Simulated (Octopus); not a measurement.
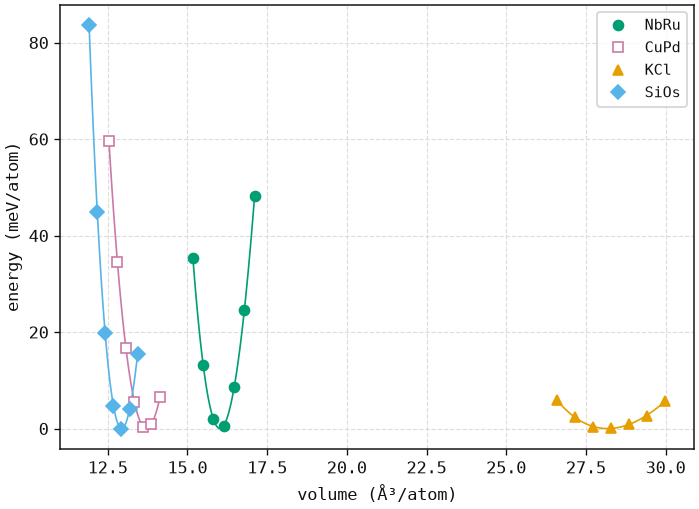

**Figure.** Energy against volume, with one curve for each compound, for CuPd, KCl, NbRu and SiOs (all in space group Pm-3m (No. 221)).

Settings that differ: NbRu: k mesh 8×8×8; CuPd: k mesh 9×9×9; KCl: k mesh 7×7×7; SiOs: k mesh 9×9×9.

The fitted equilibrium volumes, smallest first, are SiOs 12.938, CuPd 13.713, NbRu 16.021, KCl 28.180 Å³/atom. The fitted bulk moduli, smallest first, are KCl 18.3, CuPd 164.8, NbRu 231.7, SiOs 278.7 GPa.

Computed with Octopus 16.4: DFT on a real-space grid with pseudopotentials, no spin polarisation; energies at scaled volumes of the given cell, shape and fractions fixed, counted from the fit's minimum, third-order Birch-Murnaghan fit. Level: PBE.

occupations Fermi–Dirac; smearing width 0.05 eV; potentials pseudodojo_pbe.

Timing: 32 timed runs behind this (PBE equation of state; inputs of 2 atoms) needed 2.1 to 32 min of wall time each (median 3.6 min), on one thread of Arm Neoverse V1 or Arm Neoverse V2. The hosts were shared with other jobs, which can slow a run.
